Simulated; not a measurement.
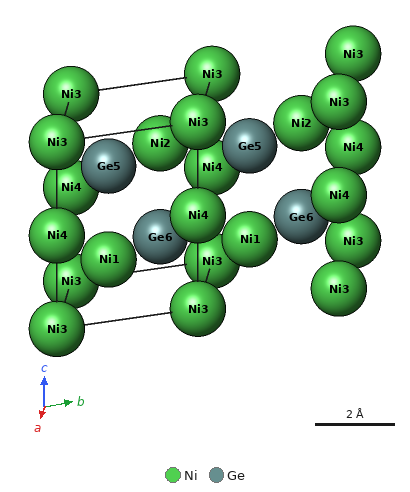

The structure as given in the input (spheres-only view of the cell of the calculation, repeated 1 × 2 × 1, seen at an oblique angle; atoms are numbered from 1 in the order of the input).

**What a change does: single-point calculation on Ni2Ge**

System: Ni2Ge (P6₃/mmc, 6 atoms in the cell).
Method of the first run: DFT r2SCAN, scalar-relativistic, plane waves, PAW, no spin polarisation.

The structure derives from a Materials Project entry. Text and figures count atoms from 1; the logs count them from 0 in places.

## Input file, the first run
```yaml
crystal:
  lattice:
    - [3.9781405277, 0.0, 0.0]
    - [-1.9890702638, 3.4451707568, 0.0]
    - [0.0, 0.0, 5.037375604]
  atoms:
    - { symbol: Ni, position: [0.6666666667, 0.3333333333, 0.25] }
    - { symbol: Ni, position: [0.3333333333, 0.6666666667, 0.75] }
    - { symbol: Ni, position: [0.0, 0.0, 0.0] }
    - { symbol: Ni, position: [0.0, 0.0, 0.5] }
    - { symbol: Ge, position: [0.6666666667, 0.3333333333, 0.75] }
    - { symbol: Ge, position: [0.3333333333, 0.6666666667, 0.25] }
basis:
  ecutwfc: 500
kpoints:
  mp_grid: { grid: [18, 18, 10] }
hamiltonian:
  xc: r2scan
scf:
  occupations: { method: gaussian, width: 0.15 }
output:
  forces: true
  stress: true
  eigenvalues: true
```

Command:
```bash
dft run input.yaml --threads 1 --pin off --max-ram 2560MiB --backend cpu --events-out ev --progress --plain --runs-dir out
```

Hardware: 1 thread of Intel Xeon @ 2.50GHz (Skylake/Cascade Lake), 32 GiB of memory available, shared host.

## Output, shortened to warnings, some set-up lines, iterations and results (the first run)
```
Basis set: ecut = 500 eV, 1765 PW (Γ), exchange–correlation on 120×120×160 points (64 copies of the dense FFT grid, shifted against one another)
Symmetry: 24 space group operations
k-points: 222 of 3240
Initial density: superposition of atomic densities (neutral atoms: chi_scale 0, normalization atom), corrected by the library's trained network
[...]
SCF iter   1: F=—  HF=-31988.115492 eV  |F-HF|=—  |Δ(HF+E_count)|=         —  Δρ=2.85e-2  dr2=3.85e-1  dr2_τ=1.87e-1  ethr=1.77e-3  ⟨swp⟩=5.2  Hψ=42000  notcnv=0  defer=208
SCF iter   2: F=—  HF=-31988.398446 eV  |F-HF|=—  |Δ(HF+E_count)|=   2.83e-1  Δρ=2.69e-2  dr2=3.59e-1  dr2_τ=3.81e-3  ethr=3.85e-4  ⟨swp⟩=2.2  Hψ=27059  notcnv=0  defer=729
SCF iter   3: F=—  HF=-31988.384134 eV  |F-HF|=—  |Δ(HF+E_count)|=   1.43e-2  Δρ=2.23e-2  dr2=2.59e-1  dr2_τ=1.27e-3  ethr=3.59e-4  ⟨swp⟩=2.0  Hψ=17595  notcnv=0  defer=729
SCF iter   4: F=—  HF=-31988.369105 eV  |F-HF|=—  |Δ(HF+E_count)|=   1.50e-2  Δρ=9.45e-3  dr2=4.51e-2  dr2_τ=3.35e-4  ethr=2.59e-4  ⟨swp⟩=2.0  Hψ=15627  notcnv=0  defer=724
SCF iter   5: F=—  HF=-31988.364077 eV  |F-HF|=—  |Δ(HF+E_count)|=   5.03e-3  Δρ=1.40e-3  dr2=3.17e-4  dr2_τ=4.73e-5  ethr=4.51e-5  ⟨swp⟩=1.7  Hψ=14120  notcnv=0  defer=724
SCF iter   6: F=—  HF=-31988.364585 eV  |F-HF|=—  |Δ(HF+E_count)|=   5.08e-4  Δρ=7.94e-4  dr2=1.26e-4  dr2_τ=5.41e-6  ethr=3.17e-7  ⟨swp⟩=2.0  Hψ=23824  notcnv=0  defer=724
SCF iter   7: F=—  HF=-31988.364854 eV  |F-HF|=—  |Δ(HF+E_count)|=   2.69e-4  Δρ=4.53e-4  dr2=8.61e-5  dr2_τ=9.70e-7  ethr=1.26e-7  ⟨swp⟩=2.0  Hψ=23735  notcnv=0  defer=724
SCF iter   8: F=—  HF=-31988.364852 eV  |F-HF|=—  |Δ(HF+E_count)|=   2.76e-6  Δρ=9.44e-5  dr2=5.71e-6  dr2_τ=8.53e-8  ethr=8.61e-8  ⟨swp⟩=1.8  Hψ=14861  notcnv=0  defer=724
SCF iter   9: F=—  HF=-31988.364852 eV  |F-HF|=—  |Δ(HF+E_count)|=   7.23e-9  Δρ=2.75e-5  dr2=4.75e-7  dr2_τ=9.27e-9  ethr=5.71e-9  ⟨swp⟩=1.0  Hψ=12596  notcnv=0  defer=724
SCF iter  10: F=-31988.364851 eV  HF=-31988.364852 eV  |F-HF|=7.12e-8  |Δ(HF+E_count)|=   1.07e-8  Δρ=1.30e-5  dr2=9.67e-8  dr2_τ=4.47e-10  ethr=1.00e-10  ⟨swp⟩=9.9  Hψ=60359 …
SCF 1 converged in 10 iterations: F = -31988.364851 eV  dr2 = 9.67e-8
SCF converged after 10 iterations
Free energy (F): -31988.364851 eV
Harris-Foulkes:  -31988.364852 eV  (|F-HF|=7.12e-8)
Internal energy: -31988.323781 eV  (E = F + TS)
E sigma→0 (E₀):  -31988.344316 eV
Entropy (-TS):   -0.041071 eV (-6.845 meV/atom)
Fermi energy:    18.031698 eV
--- Per-component energies (eV) ---
  E_band       = -1301.795013
  E_kinetic    = 1367.170020
  E_local      = -17846.185952  (includes V_loc(G=0)·N_el)
  E_nonlocal   = 3425.712027
  E_hartree    = 7626.911901
  E_xc         = -455.763148
  E_vxc        = -607.843611  (∫ρ·V_xc dr)
  E_paw        = -10668.700400  (= ΣΔE_a)
  E_vpaw       = -2937.176307  (= ΣTr[D̂ρ^β])
  E_aug_tail   = 0.000955  (compensation charges beyond the density's cutoff)
  E_vtau       = 42.689949  (kinetic-family band-sum trace: ∫τ·v_τ [+ j·A + Jᵃ·Aᵃ] dr)
  E_ewald      = -15434.097377
  E_core_change = -3.371806  (= ΣΔE_core)
  E_smearing   = -0.041071  (= −TS)
  E_closure    = 0.000000  (closes the sum)
  Σ components = -31988.364851   (vs F -31988.364851, Δ=0.00e0)
--- Forces (eV/Å), atoms counted from 1 ---
  atom   1  Ni     0.00000000     0.00000000     0.00000000
  atom   2  Ni    -0.00000000    -0.00000000     0.00000000
  atom   3  Ni    -0.00000000    -0.00000000     0.00000000
  atom   4  Ni    -0.00000000    -0.00000000     0.00000000
  atom   5  Ge     0.00000000     0.00000000     0.00000000
  atom   6  Ge    -0.00000000    -0.00000000     0.00000000
  max |Σ_I F_I| component: 5.55e-17 eV/Å
--- Stress (GPa, compression-positive) ---
        0.060071      -0.000000       0.000000
        0.000000       0.060071       0.000000
        0.000000       0.000000      -0.005554
  P = ⅓ Tr σ = 0.0382 GPa (0.382 kbar)
```

For the second run the input was changed thus:
```diff
-  mp_grid: { grid: [18, 18, 10] }
+  mp_grid: { grid: [12, 12, 10] }
+  write_density: true
+  write_potential: true
+  elf: true
+  volumetric_format: npy
```

How does the second run compare with the first run?

The free energy of the second run is 0.07 meV per atom higher, which measures how much it depends on this numerical setting. The number of SCF iterations is the same. The irreducible k-points go from 222 to 114. On the same kind of shared host the second run took about 0.66 times as long.

## Output, shortened to warnings, some set-up lines, iterations and results (the second run)
```
Basis set: ecut = 500 eV, 1765 PW (Γ), exchange–correlation on 120×120×160 points (64 copies of the dense FFT grid, shifted against one another)
Symmetry: 24 space group operations
k-points: 114 of 1440
Initial density: superposition of atomic densities (neutral atoms: chi_scale 0, normalization atom), corrected by the library's trained network
[...]
SCF iter   1: F=—  HF=-31988.115527 eV  |F-HF|=—  |Δ(HF+E_count)|=         —  Δρ=2.87e-2  dr2=3.91e-1  dr2_τ=1.87e-1  ethr=1.77e-3  ⟨swp⟩=5.2  Hψ=21707  notcnv=0  defer=96
SCF iter   2: F=—  HF=-31988.399213 eV  |F-HF|=—  |Δ(HF+E_count)|=   2.84e-1  Δρ=2.75e-2  dr2=3.76e-1  dr2_τ=3.89e-3  ethr=3.91e-4  ⟨swp⟩=2.2  Hψ=13919  notcnv=0  defer=377
SCF iter   3: F=—  HF=-31988.383773 eV  |F-HF|=—  |Δ(HF+E_count)|=   1.54e-2  Δρ=2.23e-2  dr2=2.59e-1  dr2_τ=1.28e-3  ethr=3.76e-4  ⟨swp⟩=2.0  Hψ=9037  notcnv=0  defer=377
SCF iter   4: F=—  HF=-31988.368729 eV  |F-HF|=—  |Δ(HF+E_count)|=   1.50e-2  Δρ=9.52e-3  dr2=4.59e-2  dr2_τ=3.40e-4  ethr=2.59e-4  ⟨swp⟩=2.0  Hψ=8021  notcnv=0  defer=377
SCF iter   5: F=—  HF=-31988.363634 eV  |F-HF|=—  |Δ(HF+E_count)|=   5.09e-3  Δρ=1.40e-3  dr2=3.14e-4  dr2_τ=4.72e-5  ethr=4.59e-5  ⟨swp⟩=1.7  Hψ=7285  notcnv=0  defer=377
SCF iter   6: F=—  HF=-31988.364142 eV  |F-HF|=—  |Δ(HF+E_count)|=   5.08e-4  Δρ=7.95e-4  dr2=1.26e-4  dr2_τ=5.39e-6  ethr=3.14e-7  ⟨swp⟩=2.0  Hψ=12196  notcnv=0  defer=377
SCF iter   7: F=—  HF=-31988.364411 eV  |F-HF|=—  |Δ(HF+E_count)|=   2.69e-4  Δρ=4.51e-4  dr2=8.53e-5  dr2_τ=9.70e-7  ethr=1.26e-7  ⟨swp⟩=2.0  Hψ=12179  notcnv=0  defer=377
SCF iter   8: F=—  HF=-31988.364408 eV  |F-HF|=—  |Δ(HF+E_count)|=   2.95e-6  Δρ=9.32e-5  dr2=5.55e-6  dr2_τ=8.40e-8  ethr=8.53e-8  ⟨swp⟩=1.7  Hψ=7539  notcnv=0  defer=377
SCF iter   9: F=—  HF=-31988.364408 eV  |F-HF|=—  |Δ(HF+E_count)|=   3.69e-9  Δρ=2.82e-5  dr2=5.01e-7  dr2_τ=9.27e-9  ethr=5.55e-9  ⟨swp⟩=1.0  Hψ=6465  notcnv=0  defer=377
SCF iter  10: F=-31988.364408 eV  HF=-31988.364408 eV  |F-HF|=6.96e-8  |Δ(HF+E_count)|=   1.44e-8  Δρ=1.26e-5  dr2=9.28e-8  dr2_τ=4.28e-10  ethr=1.00e-10  ⟨swp⟩=13.7  …
SCF 1 converged in 10 iterations: F = -31988.364408 eV  dr2 = 9.28e-8
SCF converged after 10 iterations
Free energy (F): -31988.364408 eV
Harris-Foulkes:  -31988.364408 eV  (|F-HF|=6.96e-8)
Internal energy: -31988.323340 eV  (E = F + TS)
E sigma→0 (E₀):  -31988.343874 eV
Entropy (-TS):   -0.041069 eV (-6.845 meV/atom)
Fermi energy:    18.037197 eV
--- Per-component energies (eV) ---
  E_band       = -1301.740318
  E_kinetic    = 1367.185056
  E_local      = -17846.281823  (includes V_loc(G=0)·N_el)
  E_nonlocal   = 3425.740906
  E_hartree    = 7626.988163
  E_xc         = -455.761694
  E_vxc        = -607.841323  (∫ρ·V_xc dr)
  E_paw        = -10668.725721  (= ΣΔE_a)
  E_vpaw       = -2937.223419  (= ΣTr[D̂ρ^β])
  E_aug_tail   = 0.000955  (compensation charges beyond the density's cutoff)
  E_vtau       = 42.689813  (kinetic-family band-sum trace: ∫τ·v_τ [+ j·A + Jᵃ·Aᵃ] dr)
  E_ewald      = -15434.097377
  E_core_change = -3.371806  (= ΣΔE_core)
  E_smearing   = -0.041069  (= −TS)
  E_closure    = -0.000000  (closes the sum)
  Σ components = -31988.364408   (vs F -31988.364408, Δ=0.00e0)
--- Forces (eV/Å), atoms counted from 1 ---
  atom   1  Ni     0.00000000     0.00000000     0.00000000
  atom   2  Ni    -0.00000000    -0.00000000     0.00000000
  atom   3  Ni     0.00000000    -0.00000000    -0.00000000
  atom   4  Ni     0.00000000     0.00000000     0.00000000
  atom   5  Ge     0.00000000     0.00000000     0.00000000
  atom   6  Ge    -0.00000000    -0.00000000     0.00000000
  max |Σ_I F_I| component: 1.02e-16 eV/Å
--- Stress (GPa, compression-positive) ---
        0.045336       0.000000       0.000000
       -0.000000       0.045336       0.000000
        0.000000       0.000000       0.045916
  P = ⅓ Tr σ = 0.0455 GPa (0.455 kbar)
```

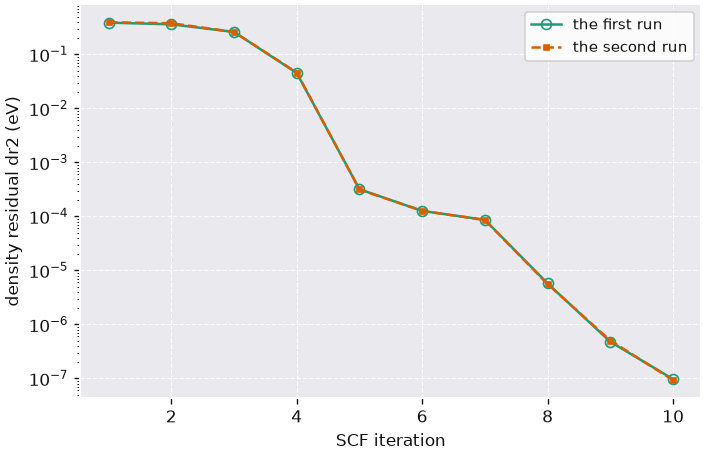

Convergence of the two runs: density residual dr2 against the SCF iteration. The first run takes 10 iterations in all, and the second run takes 10.

## The two runs side by side

| quantity | the first run | the second run |
| --- | --- | --- |
| outcome | converged | converged |
| free energy per atom (eV) | −5331.3941 | −5331.3941 |
| energy per atom, smearing taken to zero (eV) | −5331.3907 | −5331.3906 |
| gap on the mesh (eV) | 0.00 | 0.00 |
| pressure (GPa) | 0.04 | 0.05 |
| largest force (eV/Å) | 0.000 | 0.000 |
| SCF iterations | 10 | 10 |
| irreducible k-points | 222 | 114 |
| plane waves at Γ | 1765 | 1765 |
| wall time (shared host) | 1.8 min | 70 s |

For both runs: The run has no spin polarisation, so a magnetic state may lie lower.
